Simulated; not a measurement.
```
Si O
1.0
     4.92432    0.00000    0.00000
     0.00000    4.92432    0.00000
     0.00000    0.00000    7.28739
Si O
4 8
Direct
  0.00000 0.00000 0.00000
  0.50000 0.50000 0.50000
  0.00000 0.50000 0.25000
  0.50000 0.00000 0.75000
  0.25000 0.59937 0.37500
  0.75000 0.09937 0.87500
  0.09937 0.25000 0.12500
  0.59937 0.75000 0.62500
  0.75000 0.40063 0.37500
  0.25000 0.90063 0.87500
  0.40063 0.25000 0.62500
  0.90063 0.75000 0.12500
```

Space group I-42d.

All numbers below come from an electronic-structure code, DFT LDA, scalar-relativistic, plane waves, PAW.

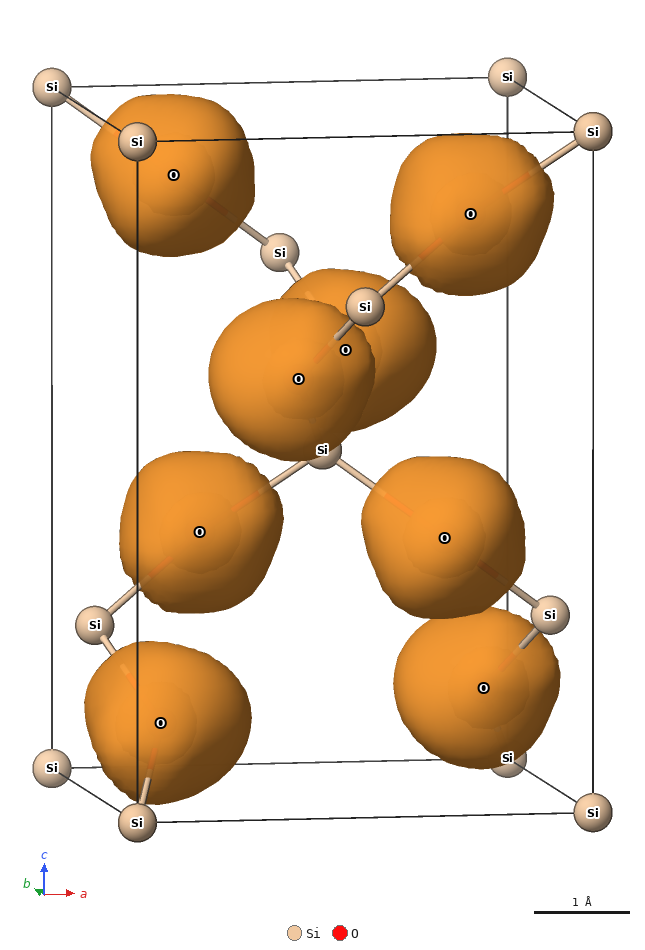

SiO2. Isosurface of the electron localisation function at 0.75 (orange), seen slightly off an axis. Only the valence region is drawn (cores and ρ < 0.01 e/Å³ removed). Sticks mark near contacts.

Core electrons are frozen (PAW), and the valence fields are smoothed inside the atomic spheres.

**What do the ELF domains correspond to?**

The ELF exceeds this value in eight regions on O in which the atom's valence shell and bonds are merged, counted in one cell of 12 atoms. Regions shared between cells count once. Along the contacts the grid gives the following. Si–O (1.61 Å): the ELF peaks at about 0.85 between the atoms; a short, strongly polar bond.

**Does the calculation make it a metal, or give it a gap?**

It is gapped, with a Kohn–Sham gap of 5.8 eV at the computed k-points (the band edges may lie off the mesh, which would make the gap smaller).

Cost: the LDA cell relaxation behind this (6 atoms in its input) took 3.8 min of wall time on one thread of Intel Xeon at 2.5 GHz (Skylake/Cascade Lake), with a peak memory of 0.4 GiB. Command: `dft run input.yaml --threads 1 --pin off --max-ram 2560MiB --backend cpu --events-out ev --progress --plain --runs-dir out`. The host was shared, and the program was a development build.
